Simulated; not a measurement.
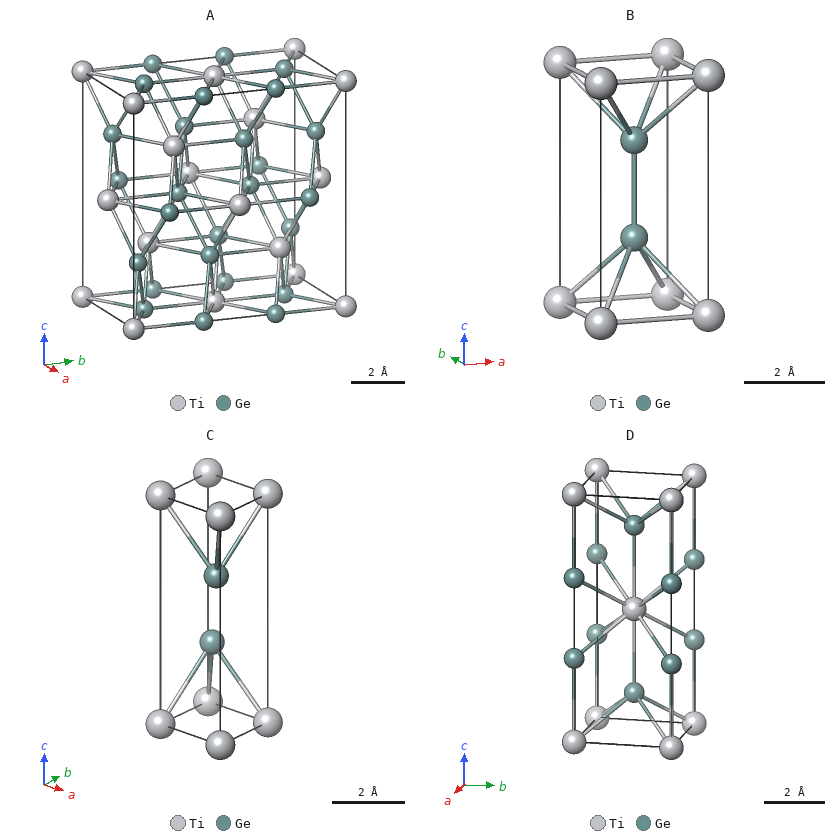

Four structures of TiGe2, each relaxed to rest (conventional cells in solid outline, small ones repeated, each panel with its own scale). Method: DFT PBE, scalar-relativistic, plane waves, PAW, without spin polarisation.

**Name the structure in each panel.**

A: 24 atoms a cell on a face-centred orthorhombic lattice, Fddd; B: 3 atoms a cell on a primitive tetragonal lattice, P4/mmm; C: 3 atoms a cell on a primitive hexagonal lattice, P-3m1; D: 6 atoms a cell on a body-centred tetragonal lattice, I4/mmm.

**Which of these is lowest in energy, and how far above it do the others lie?**

A, then B (+109 meV/atom), D (+165 meV/atom) and C (+307 meV/atom), energies at zero smearing.

**Collect the results in a table.**

| panel | structure | E − E(lowest) (meV/atom) | volume (Å³/atom) | gap (eV) |
| --- | --- | --- | --- | --- |
| A | Fddd | 0 | 16.2 | metal |
| B | P4/mmm | 109 | 17.3 | metal |
| D | I4/mmm | 165 | 16.4 | metal |
| C | P-3m1 | 307 | 17.1 | metal |

Some of these may be structure types tried for this composition rather than known phases, and the most stable form need not be among them. Gaps are taken on the k-mesh, the band path or extra points of each run.

Cost: 4 timed runs behind this (PBE cell relaxation; inputs of 3 to 12 atoms) took 61 s to 3.8 min of wall time each, on 1 to 2 threads of Arm Neoverse V1 or Intel Xeon Platinum 8259CL (Skylake/Cascade Lake). The hosts were shared, and the program was a development build.
